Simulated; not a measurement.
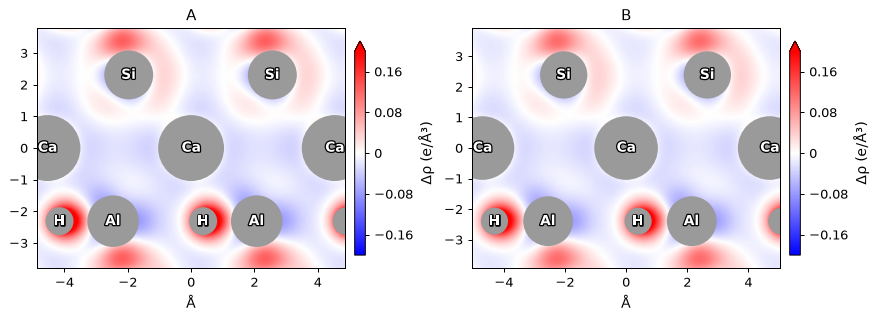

CaAlSiH: deformation density on the (110) plane of the conventional cell at two volumes, with the same fractional coordinates and one colour scale. Grey discs cover the cores. Panel A has 90 % of the volume of panel B.

Space group P3m1. The cell comes from a database of computed structures, not from a measurement.

Computed with DFT PBE, scalar-relativistic, plane waves, PAW.

Q: What changes between the database cell and the scaled one?

A: From B to A, Al–Si goes from 2.45 to 2.36 Å, and Δρ at its midpoint from +0.11 to +0.12 e/Å³.
- The pressure is 0.0 GPa in B and 8.3 GPa in A.
- Bader charges in B: Ca +1.39, Al +1.77, Si −2.33 and H −0.83 e; in A: Ca +1.34, Al +1.87, Si −2.40 and H −0.82 e.
- The rearranged charge is 0.19 e an atom in B and 0.19 e in A.
- The scaled cell isn't relaxed: forces reach 0.3 eV/Å.

Run times: 73 s (base cell) and 85 s (scaled cell), on 1 thread of Arm Neoverse N1 (shared host).
